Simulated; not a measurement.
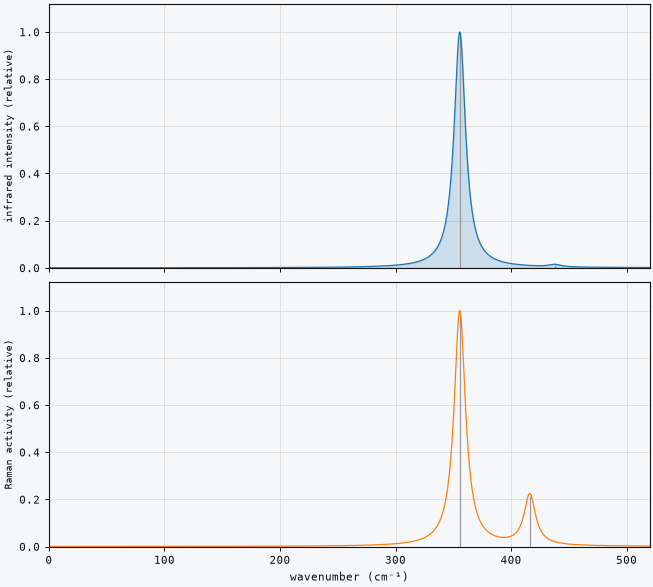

Plotted: infrared and Raman spectrum of the zone-centre phonons for WS₂, space group P-6m2 (No. 187). Lines are broadened by Lorentzians of 12 cm⁻¹ full width; each panel is scaled to its strongest line. These are zero-field (TO) frequencies; inactive modes don't show.

The given structure:
```
CELL_PARAMETERS angstrom
3.14568 0.00000 0.00000
-1.57284 2.72424 0.00000
0.00000 0.00000 16.95345
ATOMIC_POSITIONS crystal
W 0.33333 0.66667 0.00000
S 0.66667 0.33333 0.90758
S 0.66667 0.33333 0.09242
```

Calculation: static Raman activity and infrared intensity of zone-centre phonons of an insulator with atoms at rest in the given cell, summed over the level, zero field, imaginary frequencies are negative; plane waves with PAW datasets. Level: PBEsol, no spin polarisation.

wave cutoff 420 eV; k mesh 12×12×2; occupations fixed; pressure 0 GPa.

Q: Which are the strongest infrared lines?

A: The strongest infrared line is at 355.6 cm⁻¹, and no other reaches 6 % of it.

Q: Which are the strongest Raman lines?

A: The strongest Raman line is at 355.6 cm⁻¹, followed by 416.2 (22 % of it).

Q: Do the two spectra share lines, and what does that say about the symmetry?

A: One level is active in both spectra, which rules out an inversion centre.

Run time: the PBEsol phonon run behind this needed 15 min of wall time on one thread of Intel Xeon Platinum 8175M (Skylake/Cascade Lake), with a peak memory of 1.7 GiB. Command: `dft run input.yaml --threads 1 --pin off --max-ram 3072MiB --backend cpu --events-out ev --progress --plain --runs-dir out`. The host was shared, so the time is rough. The program was a development build.
